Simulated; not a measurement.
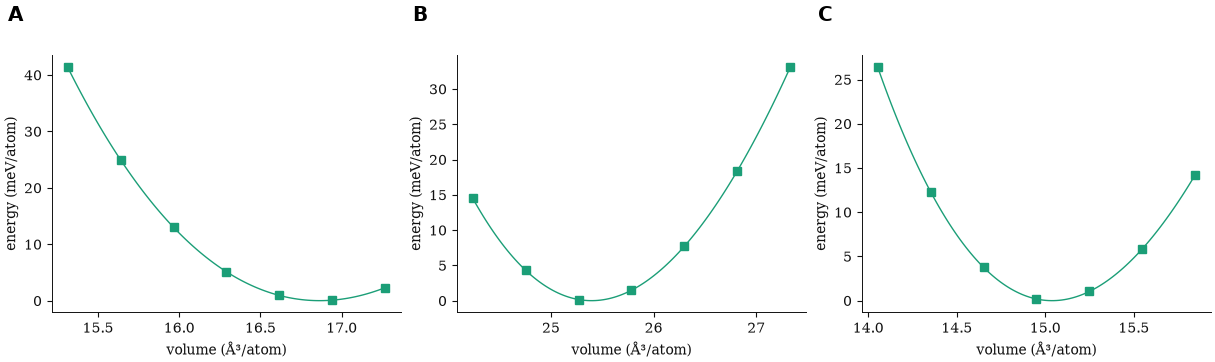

Each panel shows the energy against volume for one of these solids: BeSe, F-43m (No. 216); Si, I4_1/amd (No. 141); ZrSe₂, P-3m1 (No. 164).

Method: plane-wave DFT, no spin polarisation; energies at scaled volumes of the given cell, shape and fractions fixed, counted from the fit's minimum, third-order Birch-Murnaghan fit. Level: PBEsol.

Which panel belongs to which solid?

A is BeSe (energy from 0.09 meV/atom to 41.40 meV/atom, V0 16.86 Å³/atom, B0 79.5 GPa); B is ZrSe₂ (energy from 0.16 meV/atom to 33.11 meV/atom, V0 25.39 Å³/atom, B0 81.4 GPa); C is Si (energy from 0.18 meV/atom to 26.39 meV/atom, V0 15.04 Å³/atom, B0 116 GPa).

For Si, limits of the calculation: the atomic fractions, and in a volume scan the shape, are frozen while scaling, which makes layered, chain and framework solids too stiff.

For ZrSe₂, limits of the calculation: the atomic fractions, and in a volume scan the shape, are frozen while scaling, which makes layered, chain and framework solids too stiff.

Timing: 3 timed runs behind this (PBEsol equation of state; inputs of 2 to 3 atoms) took 12 to 41 s of wall time each, on one thread of Intel Xeon at 2.3 GHz. The hosts were shared, and the program was a development build.
